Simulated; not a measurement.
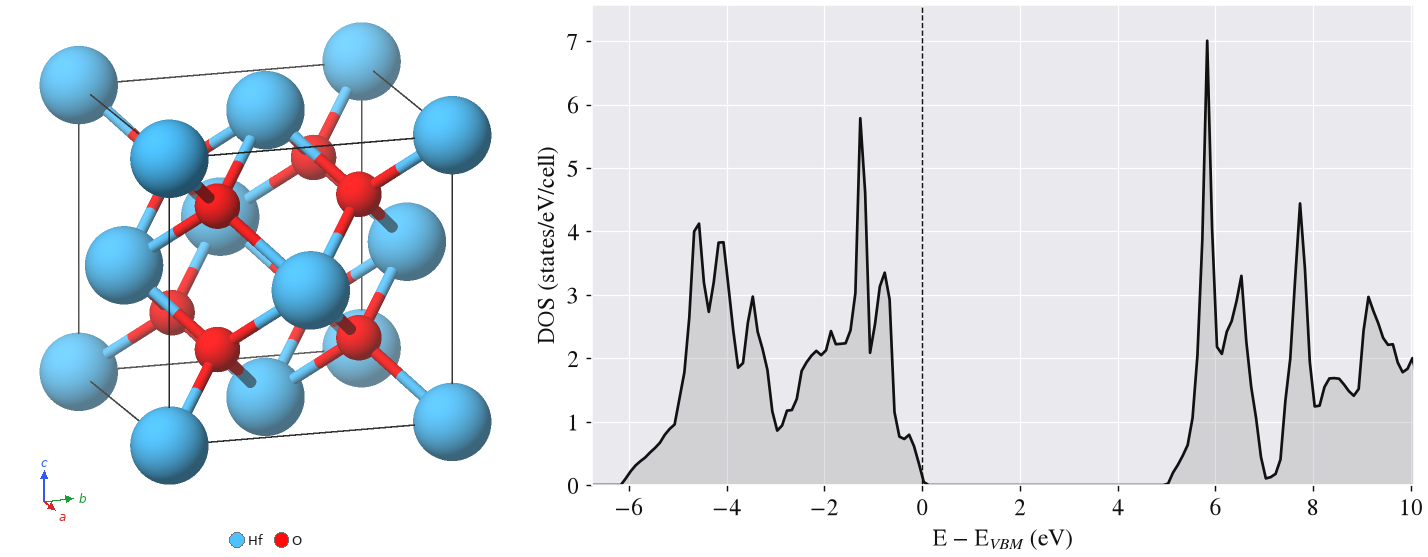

Density of states of fluorite-type HfO₂, space group Fm-3m (No. 225), 3 atoms in the primitive cell (cubic a = 5.115 Å), beside the structure. Level of theory: r2SCAN with D4 dispersion, Hf d U = 4.0 eV, built-in PAW, no spin polarisation, no spin-orbit coupling, 9×9×9 k mesh in the self-consistent step, 500 eV cutoff. Energies are counted from the top of the valence band.

There is a gap; over the k points computed it is 5.07 eV. Within the window shown, the tallest peak of the filled states lies 1.3 eV under the valence-band top, at about 5.8 states per eV and cell.

The density of states comes from the program's own step for it, whose mesh and broadening can differ from those of the self-consistent step. Odd divisions of the mesh miss points on the zone boundary, where band edges often lie, so the gap on the mesh can be too wide. Spin-orbit coupling is left out, which matters for Hf. The PAW data sets were made with another functional. The cell is at −4 GPa in this functional. The usual form of HfO2 is monoclinic (baddeleyite).

Run time: the run behind this (3 atoms in its input) took 5.5 s (wall time) on 2 threads of Arm Neoverse V1. The command was `dft run input.yaml --threads 2 --pin off --max-ram 5632MiB --backend cpu --events-out ev --progress --plain --runs-dir out`. The host was shared, so the time is rough. The program was a development build.
